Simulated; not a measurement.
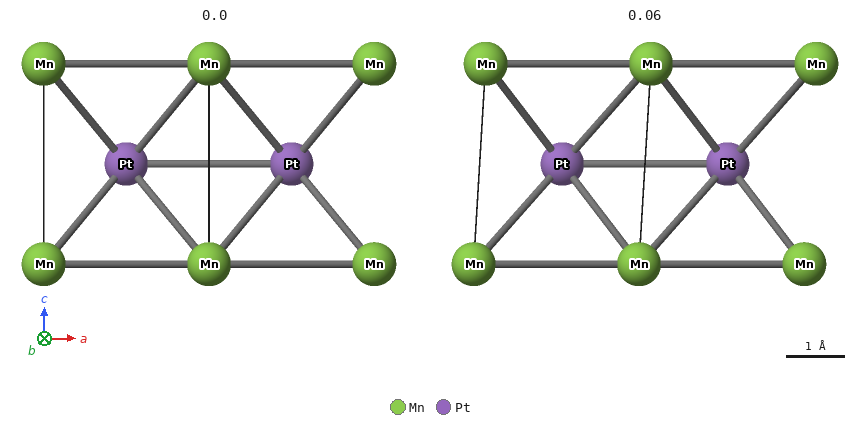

A crystal of MnPt (set up in P4/mmm), under shear of c along a (cell held, atoms fixed by symmetry), with energies (extrapolated to zero smearing) counted from the relaxed crystal, which is the row at zero. The picture shows the first and the last member. Style: ball-and-stick. Shown: the cell of the calculation, repeated 2 × 1 × 1 with one cell outlined, along the b axis.

Computed with an electronic-structure code: DFT PBEsol, scalar-relativistic, plane waves, PAW. Settings: plane-wave cutoff 420 eV; k-point mesh 14 × 14 × 12; occupations gaussian; smearing width 0.1 eV; collinear spin.

| strain | energy (meV/atom) | a (Å) | c (Å) |
| --- | --- | --- | --- |
| 0.0 | 0.00 | 2.877 | 3.487 |
| 0.01 | ? | ? | ? |
| 0.02 | 2.01 | 2.877 | 3.488 |
| 0.03 | 4.53 | 2.877 | 3.489 |
| 0.04 | 8.06 | 2.877 | 3.490 |
| 0.06 | 18.04 | 2.877 | 3.493 |

### Fill in the missing row.

A parabola through three neighbouring rows (0.0, 0.02, 0.03) gives, with Lagrange weights, (0.3333)(0.00) + (1.0000)(2.01) + (−0.3333)(4.53) = 0.50 meV/atom. The calculation gives 0.50 meV/atom (a = 2.877 Å, c = 3.487 Å). The estimate is right to the digits shown. From the first member to the last: Mn–Pt 2.679 → 2.737 Å, Mn–Pt 2.679 → 2.624 Å.

The whole series:

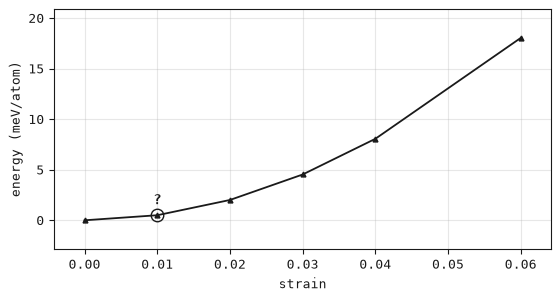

The cells carry a magnetic moment (4.2 to 4.1 μB per cell, summed over the sites, first to last member); only the order that this cell allows was tried.

Time and hardware: 6 of the runs behind this (PBEsol single point; inputs of 2 atoms) needed 32 to 81 s of wall time each (median 80 s), on one thread (processor not recorded). The program was a development build.
